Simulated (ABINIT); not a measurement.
# BaFeO3 (Pm-3m) in ABINIT: equation of state

Aim: energy against volume of BaFeO3 in PBEsol, for its equilibrium volume and stiffness.

Everything below comes from runs of ABINIT 10.8.3 (patched build). Logs are shortened: lines on timing, memory, paths and dates and some standing lists are left out, and cuts for length are marked. The log counts tension as positive stress, the text compression.

## (1) Starting point

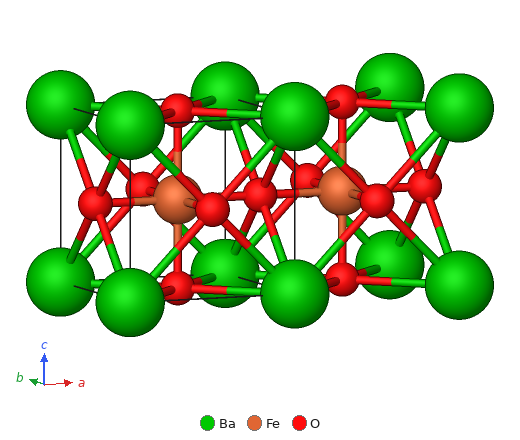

The structure, seen slightly off an axis (barium green, iron orange, oxygen red).

## (2) Equation of state, PBEsol, collinear spin, ferromagnetic start

File run.abi:

```
ndtset 7
scalecart1 3*0.9795861087
scalecart2 3*0.9864848297
scalecart3 3*0.9932883884
scalecart4 3*1.0000000000
scalecart5 3*1.0066227096
scalecart6 3*1.0131594038
scalecart7 3*1.0196128224

pp_dirpath "./"
pseudos "Ba.GGA_PBE-JTH.xml, Fe.GGA_PBE-JTH.xml, O.GGA_PBE-JTH.xml"

acell 4.02 4.02 4.02 Angstrom
rprim
     1.0000000000     0.0000000000     0.0000000000
     0.0000000000     1.0000000000     0.0000000000
     0.0000000000     0.0000000000     1.0000000000
ntypat 3
znucl 56 26 8
natom 5
typat 1 2 3 3 3
xred
     0.0000000000     0.0000000000     0.0000000000
     0.5000000000     0.5000000000     0.5000000000
     0.5000000000     0.0000000000     0.5000000000
     0.0000000000     0.5000000000     0.5000000000
     0.5000000000     0.5000000000     0.0000000000

ecut 26.0
pawecutdg 48.0
pawxcdev 0

kptopt 1
ngkpt 7 7 7
nshiftk 1
shiftk 0.0 0.0 0.0

ixc -116133

nband 28
occopt 3
tsmear 0.00183747

nsppol 2
spinat
     0.0000000000     0.0000000000     0.0000000000
     0.0000000000     0.0000000000     3.0000000000
     0.0000000000     0.0000000000     0.0000000000
     0.0000000000     0.0000000000     0.0000000000
     0.0000000000     0.0000000000     0.0000000000

nstep 100
tolvrs 1.0e-9

iomode 3
prtwf 0
prtden 0
prteig 0
prtebands 0
enunit 2
```

Potentials or basis: JTH PAW PBE v2.0.

Started as:

```console
mpirun --bind-to none -np 4 abinit run.abi > log 2>&1
```

run.abo:

```text
.Version 10.8.3 of ABINIT
 DATASET    1 : space group Pm -3 m (#221); Bravais cP (primitive cubic)
================================================================================
 Values of the parameters that define the memory need for DATASET  1.
     intxc =       0    ionmov =       0      iscf =      17    lmnmax =      18
     lnmax =       6     mgfft =      36  mpssoang =       3    mqgrid =    3001
     natom =       5  nloc_mem =       2    nspden =       2   nspinor =       1
    nsppol =       2      nsym =      48    n1xccc =       1    ntypat =       3
    occopt =       3   xclevel =       2
       mpw =        2626          nfft =       46656          nkpt =          20
Pmy_natom=         2
 PAW method is used; the additional fine FFT grid is defined by:
   mgfftf=        48    nfftf =    110592
================================================================================
================================================================================
[... 77 lines left out ...]
================================================================================
 Values of the parameters that define the memory need for DATASET  7.
     intxc =       0    ionmov =       0      iscf =      17    lmnmax =      18
     lnmax =       6     mgfft =      36  mpssoang =       3    mqgrid =    3001
     natom =       5  nloc_mem =       2    nspden =       2   nspinor =       1
    nsppol =       2      nsym =      48    n1xccc =       1    ntypat =       3
    occopt =       3   xclevel =       2
       mpw =        2968          nfft =       46656          nkpt =          20
Pmy_natom=         2
 PAW method is used; the additional fine FFT grid is defined by:
   mgfftf=        50    nfftf =    125000
================================================================================
================================================================================

--------------------------------------------------------------------------------
------------- Echo of variables that govern the present computation ------------
--------------------------------------------------------------------------------
 -outvars: echo values of preprocessed input variables --------
            acell      7.5966990261E+00  7.5966990261E+00  7.5966990261E+00 Bohr
              amu      1.37327000E+02  5.58470000E+01  1.59994000E+01
             ecut      2.60000000E+01 Hartree
           enunit           2
              ixc     -116133
           jdtset        1    2    3    4    5    6    7
         kptrlatt        7    0    0      0    7    0      0    0    7
          kptrlen1     5.20913459E+01
          kptrlen2     5.24581984E+01
          kptrlen3     5.28199905E+01
          kptrlen4     5.31768932E+01
          kptrlen5     5.35290683E+01
          kptrlen6     5.38766694E+01
          kptrlen7     5.42198421E+01
            natom           5
            nband          28
           ndtset           7
            ngfft          36      36      36
          ngfftdg1         48      48      48
          ngfftdg2         48      48      48
          ngfftdg3         48      48      48
          ngfftdg4         48      48      48
          ngfftdg5         48      48      48
          ngfftdg6         50      50      50
          ngfftdg7         50      50      50
             nkpt          20
           nspden           2
           nsppol           2
            nstep         100
             nsym          48
           ntypat           3
           occopt           3
        pawecutdg      4.80000000E+01 Hartree
         pawxcdev           0
           prtden           0
        prtebands           0
           prteig           0
            prtwf           0
            rprim1     9.7958610870E-01  0.0000000000E+00  0.0000000000E+00
                       0.0000000000E+00  9.7958610870E-01  0.0000000000E+00
                       0.0000000000E+00  0.0000000000E+00  9.7958610870E-01
            rprim2     9.8648482970E-01  0.0000000000E+00  0.0000000000E+00
                       0.0000000000E+00  9.8648482970E-01  0.0000000000E+00
                       0.0000000000E+00  0.0000000000E+00  9.8648482970E-01
            rprim3     9.9328838840E-01  0.0000000000E+00  0.0000000000E+00
                       0.0000000000E+00  9.9328838840E-01  0.0000000000E+00
                       0.0000000000E+00  0.0000000000E+00  9.9328838840E-01
            rprim4     1.0000000000E+00  0.0000000000E+00  0.0000000000E+00
[... 30 lines left out ...]
                       1.9828345077E+00  1.9828345077E+00  0.0000000000E+00
           xangst3     0.0000000000E+00  0.0000000000E+00  0.0000000000E+00
                       1.9965096607E+00  1.9965096607E+00  1.9965096607E+00
                       1.9965096607E+00  0.0000000000E+00  1.9965096607E+00
                       0.0000000000E+00  1.9965096607E+00  1.9965096607E+00
                       1.9965096607E+00  1.9965096607E+00  0.0000000000E+00
           xangst4     0.0000000000E+00  0.0000000000E+00  0.0000000000E+00
                       2.0100000000E+00  2.0100000000E+00  2.0100000000E+00
[... 38 lines left out ...]
            xcart5     0.0000000000E+00  0.0000000000E+00  0.0000000000E+00
                       3.8235048789E+00  3.8235048789E+00  3.8235048789E+00
                       3.8235048789E+00  0.0000000000E+00  3.8235048789E+00
                       0.0000000000E+00  3.8235048789E+00  3.8235048789E+00
                       3.8235048789E+00  3.8235048789E+00  0.0000000000E+00
            xcart6     0.0000000000E+00  0.0000000000E+00  0.0000000000E+00
                       3.8483335281E+00  3.8483335281E+00  3.8483335281E+00
                       3.8483335281E+00  0.0000000000E+00  3.8483335281E+00
                       0.0000000000E+00  3.8483335281E+00  3.8483335281E+00
                       3.8483335281E+00  3.8483335281E+00  0.0000000000E+00
            xcart7     0.0000000000E+00  0.0000000000E+00  0.0000000000E+00
                       3.8728458675E+00  3.8728458675E+00  3.8728458675E+00
                       3.8728458675E+00  0.0000000000E+00  3.8728458675E+00
                       0.0000000000E+00  3.8728458675E+00  3.8728458675E+00
                       3.8728458675E+00  3.8728458675E+00  0.0000000000E+00
             xred      0.0000000000E+00  0.0000000000E+00  0.0000000000E+00
                       5.0000000000E-01  5.0000000000E-01  5.0000000000E-01
                       5.0000000000E-01  0.0000000000E+00  5.0000000000E-01
                       0.0000000000E+00  5.0000000000E-01  5.0000000000E-01
                       5.0000000000E-01  5.0000000000E-01  0.0000000000E+00
            znucl       56.00000   26.00000    8.00000

================================================================================

 chkinp: Checking input parameters for consistency, jdtset=   1.

 chkinp: Checking input parameters for consistency, jdtset=   2.
[... 36 lines left out ...]
 getcut: wavevector=  0.0000  0.0000  0.0000  ngfft=  48  48  48
         ecut(hartree)=     48.000   => boxcut(ratio)=   2.06818

--- Pseudopotential description ------------------------------------------------
- pspini: atom type   1  psp file is ./Ba.GGA_PBE-JTH.xml
 Pseudopotential format is: paw10
 basis_size (lnmax)=  6 (lmn_size= 18), orbitals=   0   0   1   1   2   2
 Spheres core radius: rc_sph= 2.31518568
 Shapefunction is SIN type: shapef(r)=[sin(pi*r/rshp)/(pi*r/rshp)]**2
 Radius for shape functions =  1.90897922
 Compensation charge density is not taken into account in XC energy/potential

- pspini: atom type   2  psp file is ./Fe.GGA_PBE-JTH.xml
 Pseudopotential format is: paw10
 basis_size (lnmax)=  6 (lmn_size= 18), orbitals=   0   0   1   1   2   2
 Spheres core radius: rc_sph= 2.11531574
 Shapefunction is SIN type: shapef(r)=[sin(pi*r/rshp)/(pi*r/rshp)]**2
 Radius for shape functions =  1.80687083
 Compensation charge density is not taken into account in XC energy/potential

- pspini: atom type   3  psp file is ./O.GGA_PBE-JTH.xml
 Pseudopotential format is: paw10
 basis_size (lnmax)=  4 (lmn_size=  8), orbitals=   0   0   1   1
 Spheres core radius: rc_sph= 1.41465230
 Shapefunction is SIN type: shapef(r)=[sin(pi*r/rshp)/(pi*r/rshp)]**2
 Radius for shape functions =  1.20231231
 Compensation charge density is not taken into account in XC energy/potential

   4.68785237E+03                                ecore*ucvol(ha*bohr**3)
--------------------------------------------------------------------------------

================================================================================

--- !BeginCycle
iteration_state: {dtset: 1, }
solver: {iscf: 17, nstep: 100, nline: 4, wfoptalg: 10, }
tolerances: {tolvrs: 1.00E-09, }
...
[... 1796 lines left out ...]
-Cartesian components of stress tensor (GPa)         [Pressure= -1.6873E+01 GPa]
- sigma(1 1)=  1.68732360E+01  sigma(3 2)=  0.00000000E+00
- sigma(2 2)=  1.68732360E+01  sigma(3 1)=  0.00000000E+00
- sigma(3 3)=  1.68732360E+01  sigma(2 1)=  0.00000000E+00

== END DATASET(S) ==============================================================
================================================================================

 -outvars: echo values of variables after computation  --------
            acell      7.5966990261E+00  7.5966990261E+00  7.5966990261E+00 Bohr
           etotal1    -1.9861452490E+02
           etotal2    -1.9861309422E+02
           etotal3    -1.9861086158E+02
           etotal4    -1.9860789479E+02
           etotal5    -1.9860430252E+02
           etotal6    -1.9860015540E+02
           etotal7    -1.9859547103E+02
            fcart1    -0.0000000000E+00 -0.0000000000E+00 -0.0000000000E+00
                      -0.0000000000E+00 -0.0000000000E+00 -0.0000000000E+00
                      -0.0000000000E+00 -0.0000000000E+00 -0.0000000000E+00
                      -0.0000000000E+00 -0.0000000000E+00 -0.0000000000E+00
                      -0.0000000000E+00 -0.0000000000E+00 -0.0000000000E+00
            fcart2    -0.0000000000E+00 -0.0000000000E+00 -0.0000000000E+00
                      -0.0000000000E+00 -0.0000000000E+00 -0.0000000000E+00
                      -0.0000000000E+00 -0.0000000000E+00 -0.0000000000E+00
                      -0.0000000000E+00 -0.0000000000E+00 -0.0000000000E+00
                      -0.0000000000E+00 -0.0000000000E+00 -0.0000000000E+00
[... 80 lines left out ...]
           xangst5     0.0000000000E+00  0.0000000000E+00  0.0000000000E+00
                       2.0233116463E+00  2.0233116463E+00  2.0233116463E+00
                       2.0233116463E+00  0.0000000000E+00  2.0233116463E+00
                       0.0000000000E+00  2.0233116463E+00  2.0233116463E+00
                       2.0233116463E+00  2.0233116463E+00  0.0000000000E+00
           xangst6     0.0000000000E+00  0.0000000000E+00  0.0000000000E+00
                       2.0364504016E+00  2.0364504016E+00  2.0364504016E+00
                       2.0364504016E+00  0.0000000000E+00  2.0364504016E+00
                       0.0000000000E+00  2.0364504016E+00  2.0364504016E+00
                       2.0364504016E+00  2.0364504016E+00  0.0000000000E+00
           xangst7     0.0000000000E+00  0.0000000000E+00  0.0000000000E+00
                       2.0494217730E+00  2.0494217730E+00  2.0494217730E+00
                       2.0494217730E+00  0.0000000000E+00  2.0494217730E+00
                       0.0000000000E+00  2.0494217730E+00  2.0494217730E+00
                       2.0494217730E+00  2.0494217730E+00  0.0000000000E+00
             xred      0.0000000000E+00  0.0000000000E+00  0.0000000000E+00
                       5.0000000000E-01  5.0000000000E-01  5.0000000000E-01
                       5.0000000000E-01  0.0000000000E+00  5.0000000000E-01
                       0.0000000000E+00  5.0000000000E-01  5.0000000000E-01
                       5.0000000000E-01  5.0000000000E-01  0.0000000000E+00
 Calculation completed.
```

Wall time 10 min (4 MPI ranks of Intel Xeon Platinum 8488C (Sapphire Rapids), shared host); peak memory 0.8 GiB.

Results:

```
Equilibrium volume : 11.94 Å³/atom (rough: see the caveat)
Bulk modulus       : 157 GPa (rough)
```

Energy against volume, from the lowest point:
```tsv
volume (Å³/atom)	energy (meV/atom)
12.213	0.00
12.473	7.79
12.733	19.94
12.993	36.08
13.253	55.63
13.513	78.20
13.773	103.70
```

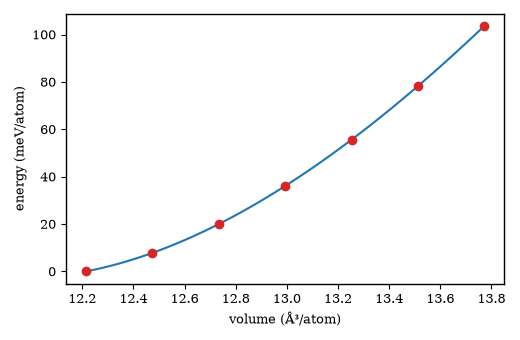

The points and the Birch-Murnaghan fit.

Caveat: this set's barium file shifts pressures by 1.5 GPa and gaps by 0.1 eV against other sets; pressures at fixed basis lie under the slope of the energies; the minimum lies outside the volumes run; the PAW data sets were made with another functional, which shifts forces and pressure a little.
